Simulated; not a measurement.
GdCo₅: geometry relaxation (part 1 of 2)

- system: GdCo₅ (P6/mmm, 6 atoms in the cell)
- method: DFT PBE, scalar-relativistic, plane waves, PAW, spin-polarised

The structure derives from an entry of the Crystallography Open Database. Figures and captions count atoms from 1; the log counts them from 0 in places.

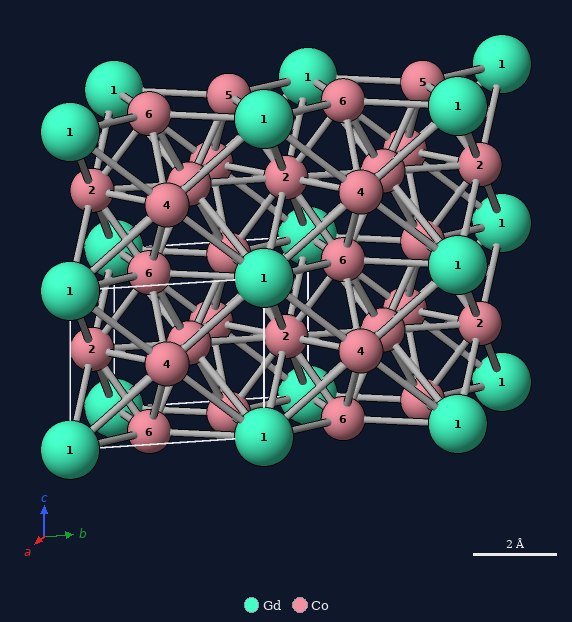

**Figure 1.** The starting structure (ball-and-stick view of the cell of the calculation, repeated 1 × 2 × 2, seen slightly off an axis; atoms are numbered from 1 in the order of the input).

Results in brief

- outcome: converged
- space group (tolerance 0.01 Å): P6/mmm (191)
- electrons treated: 103
- free energy: −34963.5931 eV
- Fermi energy: 16.946 eV
- gap on the k-point mesh: none (metallic)
- net moment of the cell: −0.09 μB
- integrated absolute moment: 15.83 μB
- pressure: −0.01 GPa
- final volume: 83.44 Å³
- largest force (length of the vector) at the end: under 0.001 eV/Å
- final cell: a = 4.938 Å, b = 4.938 Å, c = 3.951 Å, α = 90.00°, β = 90.00°, γ = 120.00°
- hardware: 2 threads of AMD EPYC (Zen 5), 32 GiB of memory available, shared host
- wall time: 21 s (CPU time 42 s)
- peak memory: 0.98 GiB

The input
```yaml
crystal:
  lattice:
    - [4.9381608514, 0.0, 0.0]
    - [-2.4690804257, 4.2765727453, 0.0]
    - [0.0, 0.0, 3.9509036255]
  atoms:
    - { symbol: Gd, position: [0.0, 0.0, 0.0], spin: 7.84 }
    - { symbol: Co, position: [0.5, 0.0, 0.5], spin: -1.76 }
    - { symbol: Co, position: [0.5, 0.5, 0.5], spin: -1.76 }
    - { symbol: Co, position: [0.0, 0.5, 0.5], spin: -1.76 }
    - { symbol: Co, position: [0.3333333333, 0.6666666667, 0.0], spin: -1.72 }
    - { symbol: Co, position: [0.6666666667, 0.3333333333, 0.0], spin: -1.72 }
basis:
  ecutwfc: 420
  ecutrho_ratio: 4
kpoints:
  mp_grid: { grid: [10, 10, 10] }
hamiltonian:
  xc: pbe
scf:
  occupations: { method: gaussian, width: 0.05 }
  lower_state_search: "off"
output:
  forces: true
  stress: true
  eigenvalues: true
  populations: true
magnetization:
  spin_polarized: true
relax:
  f_tol: 0.01
  max_steps: 30
  cell: { stress_tol: 0.05 }
checkpoint:
  read: start.run
  write: ck
  compress: false
  write_wavefunctions: false
  write_every: 100000
```

Launched with:
```bash
dft run input.yaml --threads 2 --pin off --max-ram 5120MiB --backend cpu --events-out ev --progress --plain --runs-dir out
```

What the program printed
```
Warning: checkpoint.read: spin seed differs: saved cc75b95b1dd7…, current a4c9c9550e17…; the loaded state replaces the seed-built initial guess (but the starting_ns of a DFT+U solve that opens without the state's occupation matrices), so the run may converge into the producing seed's basin, or, where the symmetry group that follows from this deck's starting moments and starting_ns does not hold the saved magnetisation, lose that magnetisation at its first build. Where atoms have moved since the state was saved, this difference can also decide whether moments are moved with them. A self-consistent run of this deck without the state starts from its starting moments and, under a DFT+U term, its starting_ns
Gd: projections on atomic orbitals take those of the free atom [Kr 4d10] 4f7 5s2 5p6 5d1 6s2, of charge +0.00 (hamiltonian.pseudopotentials.projection_atoms); the dataset's partial waves leave at most 2.5e-4 of an orbital's norm unspanned inside its sphere
Engine: dft, x86_64-unknown-linux-gnu
Pseudopotentials: kind: paw
Pseudopotential: Gd, paw, valence charge 18, recommended cutoff 420 eV (normal), Gd.paw
Pseudopotential: Co, paw, valence charge 17, recommended cutoff 420 eV (normal), Co.paw
Functional definition: PBE
  parameter kappa = 0.804
  parameter beta = 0.06672455060314922
  exchange = pbe_x(kappa = kappa, mu = beta*pi^2/3)
  correlation = pbe_c(beta = beta)
Crystal: 6 atoms, lattice volume = 83.437 Å³
Basis set: ecut = 420 eV, 1663 PW (Γ), exchange–correlation on 72×72×54 points (8 copies of the dense FFT grid, shifted against one another)
Bands: 72, of which v1, the nominal top of the filled ones, is band 52 counted from 1 (51 counted from 0)
Symmetry: 24 space group operations
Space group: P6/mmm (ITA 191), of the structure as read, at distance tolerance 4.4e-5 Å
Magnetic group: BNS 191.233 (UNI 1463), of the structure as read, at distance tolerance 4.4e-5 Å
k-points: 84 of 1000
Non-local potential: Gd, projectors of the file, l = 0: 3, l = 1: 2, l = 2: 2, l = 3: 3
Non-local potential: Co, projectors of the file, l = 0: 3, l = 1: 2, l = 2: 3, l = 3: 1
PAW form: soft (Blöchl's): semilocal exchange-correlation on the pseudo side does not see the compensation charge
PAW one-centre angular grid: Gd, 590 points (default); XC on 64 Gauss nodes
PAW one-centre angular grid: Co, 590 points (default); XC on 64 Gauss nodes
Initial density: read from a saved state, or passed on in memory by an earlier SCF of this step, an earlier step, the calling program or the single point that the run made first
Stability of the state it starts from, as read at its close in the collinear treatment: not read negative (Ritz values of 1 − χ₀K, real part plus size of imaginary part, from 0.50 to 0.59, by its mixing steps under the symmetry group of the SCF that read it); its run was given moments
Starting moments: Σ|m| = 16.56 μB on 6 of 6 sites; this step starts from the density that it was given
Initial wavefunctions: pseudopotential atomic-orbital guess
Functional: x = pbe(κ = 0.804, μ = 0.2195149727645171), c = pbe(β = 0.06672455060314922)
iter 1 solved again at ethr=1.46e-8 eV; its pass at ethr=3.10e-3 eV (dr2=1.51e-5 eV) is discarded
SCF iter   1: F=—  HF=-34963.593147 eV  |F-HF|=—  |Δ(HF+E_count)|=         —  Δρ=6.56e-6 (↑6.56e-6 ↓2.58e-6)  dr2=4.90e-8  dr2_m=3.47e-9  M=-0.086 μB ∫|m|=15.826 μB  β_m=0.30  ethr=1.46e-8  ⟨swp⟩=4.0  Hψ=83976  notcnv=0
preconditioner: auto → Kerker (q_TF=auto, 2.826 Å⁻¹)  [metal: Δε(μ)=0.002 eV  Ē_g=8.660 eV  σ=0.050 eV  W_gap=0.02  n_scr=26 (ndim 8)  ℏωp=31.7 eV  f_vac=0.000  D(μ)=10.03/eV (n_scr^D=136)]
spin=Collinear: Kerker preconditioning applied to the charge; magnetization (m = ρ↑ − ρ↓) channel mixes plain (no charge-response kernel on spin).
SCF iter   2: F=—  HF=-34963.593147 eV  |F-HF|=—  |Δ(HF+E_count)|=   1.35e-8  Δρ=1.20e-5 (↑1.20e-5 ↓1.82e-6)  dr2=1.31e-7  dr2_m=2.12e-8  M=-0.086 μB ∫|m|=15.826 μB  β_m=0.30  ethr=4.76e-11  ⟨swp⟩=7.2  Hψ=45788  notcnv=0
SCF iter   3: F=-34963.593147 eV  HF=-34963.593147 eV  |F-HF|=6.41e-8  |Δ(HF+E_count)|=   1.49e-9  Δρ=8.10e-6 (↑8.10e-6 ↓2.27e-6)  dr2=7.52e-8  dr2_m=6.87e-9  M=-0.086 μB ∫|m|=15.826 μB  ethr=4.76e-11  ⟨swp⟩=2.1  Hψ=33659  notcnv=0
SCF 1 converged in 3 iterations: F = -34963.593147 eV  dr2 = 7.52e-8
  greatest PAW one-centre occupation: 1.001 electrons in one spin orbital (limit 2), on the Co atom at site 5 (counted from 0), in its partial waves of l = 1
relax step   1: F+E_penalty+E_count = -34963.59314710 eV  Δ(F+E_penalty+E_count) = +0.000e0 eV  max|allowed force component| = 4.626e-18 eV/Å  Δτ_max = 0.0000 Å  P = -0.013 GPa  Ω = 83.437 Å³  (3 SCF iters, dr2 threshold 1.00e-7 eV, accepted)
Initial density: handed on by an earlier stage of this run
Initial wavefunctions: pseudopotential atomic-orbital guess (no wavefunctions were taken with the density)
iter 1 solved again at ethr=1.53e-8 eV; its pass at ethr=3.10e-3 eV (dr2=1.57e-5 eV) is discarded
SCF iter   1: F=—  HF=-34963.593150 eV  |F-HF|=—  |Δ(HF+E_count)|=         —  Δρ=8.24e-6 (↑8.24e-6 ↓2.23e-6)  dr2=7.73e-8  dr2_m=7.32e-9  M=-0.086 μB ∫|m|=15.826 μB  β_m=0.30  ethr=1.53e-8  ⟨swp⟩=4.0  Hψ=83959  notcnv=0
spin=Collinear: Kerker preconditioning applied to the charge; magnetization (m = ρ↑ − ρ↓) channel mixes plain (no charge-response kernel on spin).
SCF iter   2: F=—  HF=-34963.593147 eV  |F-HF|=—  |Δ(HF+E_count)|=   2.87e-6  Δρ=2.23e-5 (↑2.23e-5 ↓3.84e-6)  dr2=4.76e-7  dr2_m=6.76e-8  M=-0.086 μB ∫|m|=15.826 μB  β_m=0.30  ethr=7.51e-11  ⟨swp⟩=2.0  Hψ=20290  notcnv=0
SCF iter   3: F=—  HF=-34963.593147 eV  |F-HF|=—  |Δ(HF+E_count)|=   1.45e-8  Δρ=1.77e-6 (↑1.77e-6 ↓7.75e-7)  dr2=4.14e-9  dr2_m=4.81e-10  M=-0.086 μB ∫|m|=15.826 μB  β_m=0.65  ethr=7.51e-11  ⟨swp⟩=1.0  Hψ=12100  notcnv=0
SCF iter   4: F=—  HF=-34963.593147 eV  |F-HF|=—  |Δ(HF+E_count)|=   3.86e-9  Δρ=5.34e-6 (↑5.34e-6 ↓3.11e-6)  dr2=3.72e-8  dr2_m=1.62e-9  M=-0.086 μB ∫|m|=15.826 μB  β_m=0.65  ethr=4.02e-12  ⟨swp⟩=2.0  Hψ=20785  notcnv=0
SCF iter   5: F=—  HF=-34963.593147 eV  |F-HF|=—  |Δ(HF+E_count)|=   3.67e-9  Δρ=1.86e-6 (↑1.86e-6 ↓5.41e-7)  dr2=3.52e-9  dr2_m=5.41e-10  M=-0.086 μB ∫|m|=15.826 μB  β_m=0.82  ethr=4.02e-12  ⟨swp⟩=2.2  Hψ=20764  notcnv=0
SCF iter   6: F=—  HF=-34963.593147 eV  |F-HF|=—  |Δ(HF+E_count)|=  2.18e-11  Δρ=1.25e-6 (↑1.25e-6 ↓2.87e-7)  dr2=1.65e-9  dr2_m=2.06e-10  M=-0.086 μB ∫|m|=15.826 μB  β_m=0.65  ethr=3.42e-12  ⟨swp⟩=1.5  Hψ=12691  notcnv=0
SCF iter   7: F=—  HF=-34963.593147 eV  |F-HF|=—  |Δ(HF+E_count)|=  1.38e-10  Δρ=3.20e-7 (↑3.20e-7 ↓8.03e-8)  dr2=1.31e-10  dr2_m=1.33e-11  M=-0.086 μB ∫|m|=15.826 μB  β_m=0.65  ethr=1.60e-12  ⟨swp⟩=1.5  Hψ=12712  notcnv=0
SCF iter   8: F=—  HF=-34963.593147 eV  |F-HF|=—  |Δ(HF+E_count)|=    0.00e0  Δρ=4.77e-7 (↑4.77e-7 ↓9.53e-8)  dr2=2.26e-10  dr2_m=3.03e-11  M=-0.086 μB ∫|m|=15.826 μB  β_m=0.65  ethr=1.00e-12  ⟨swp⟩=3.9  Hψ=32959  notcnv=0
SCF iter   9: F=-34963.593147 eV  HF=-34963.593147 eV  |F-HF|=7.28e-12  |Δ(HF+E_count)|=  7.28e-12  Δρ=8.03e-8 (↑8.03e-8 ↓2.79e-8)  dr2=7.67e-12  dr2_m=5.88e-13  M=-0.086 μB ∫|m|=15.826 μB  ethr=1.00e-12  ⟨swp⟩=2.3  Hψ=33856  notcnv=0
SCF 2 converged in 9 iterations: F = -34963.593147 eV  dr2 = 7.67e-12
relax step   2: F+E_penalty+E_count = -34963.59314716 eV  Δ(F+E_penalty+E_count) = -6.238e-8 eV  max|allowed force component| = 8.866e-18 eV/Å  Δτ_max = 0.0000 Å  P = -0.013 GPa  Ω = 83.437 Å³  stress off target by 2.48e-2 GPa  SCF on the basis re-selected at this cell (its energy is not comparable with the rows above)  (9 SCF iters)
```

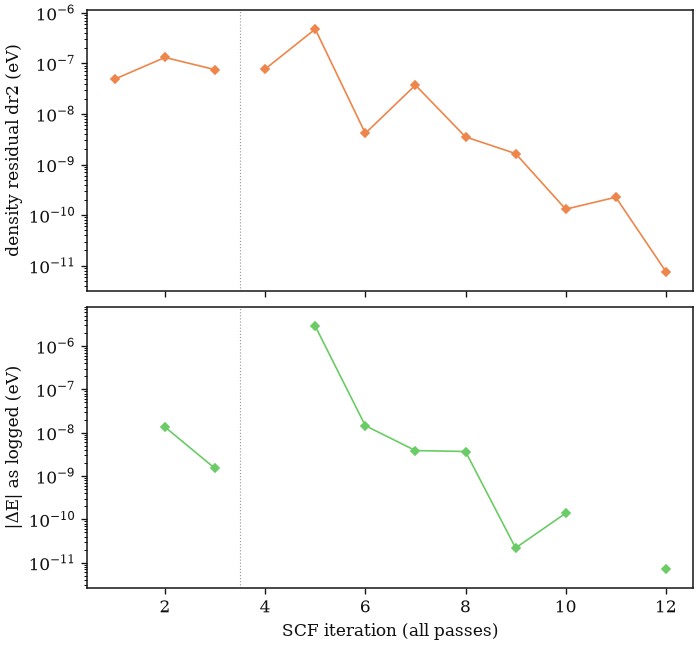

**Figure 2.** Convergence of the self-consistent field: density residual dr2 and size of the energy change against the SCF iteration. The dotted lines part the SCF passes of the relaxation: geometry steps, rejected trials and re-solves on a re-selected basis. The passes take 3 and 9 iterations.

```
basis re-selected at this cell: Δ(F+E_penalty+E_count) = -6.238e-8 eV, ΔP = +0.000 GPa vs the last step (what re-selecting the basis moved, of the pressure what is left beyond the Pulay correction that the steps carried, after the strain that the cell walked since its last selection, with what the two solves' SCF thresholds leave and, on support functions, any second-order correction that the steps lacked; it is no measure of the basis error at this ecutwfc). This SCF's stress stands 2.48e-2 GPa from its target on what of the cell is left free (relax.cell.stress_tol is 5.00e-2 GPa) and its largest allowed force component is 8.87e-18 eV/Å (relax.f_tol is 1.00e-2 eV/Å): within both
SCF converged after 9 iterations
Magnetization: -0.0857 μB (51.4572 up, 51.5428 down)
Absolute magnetization: 15.8269 μB (∫|ρ↑−ρ↓|, with the PAW one-centre terms)
Spin contamination: 7.2265 ħ² per cell (⟨S²⟩ above its minimum at these occupations)
Per-site moments (μB) at R_I (Å): [(7.12287825767187, 1.1760575049556015), (-1.5997800145985575, 1.0048866812961852), (-1.5997800145985568, 1.0048866812961852), (-1.5997800145985557, 1.0048866812961852), (-1.5668109833865012, 1.0048866812961852), (-1.566810983386502, 1.0048866812961852)]
Free energy (F): -34963.593147 eV
Harris-Foulkes:  -34963.593147 eV  (|F-HF|=7.28e-12)
Internal energy: -34963.580614 eV  (E = F + TS)
E sigma→0 (E₀):  -34963.586880 eV
Entropy (-TS):   -0.012534 eV (-2.089 meV/atom)
Fermi energy:    16.946011 eV
--- Per-component energies (eV) ---
  E_band       = -1307.665579
  E_kinetic    = 2677.595206
  E_local      = -17855.235850  (includes V_loc(G=0)·N_el)
  E_nonlocal   = 2556.802434
  E_hartree    = 7572.101134
  E_xc         = -1029.776804
  E_vxc        = -1280.665327  (∫ρ·V_xc dr)
  E_paw        = -14026.212344  (= ΣΔE_a)
  E_vpaw       = -2550.364673  (= ΣTr[D̂ρ^β])
  E_aug_tail   = 0.000477  (compensation charges beyond the density's cutoff)
  E_ewald      = -14858.854867
  E_smearing   = -0.012534  (= −TS)
  E_closure    = 0.000000  (closes the sum)
  Σ components = -34963.593147   (vs F -34963.593147, Δ=0.00e0)
```
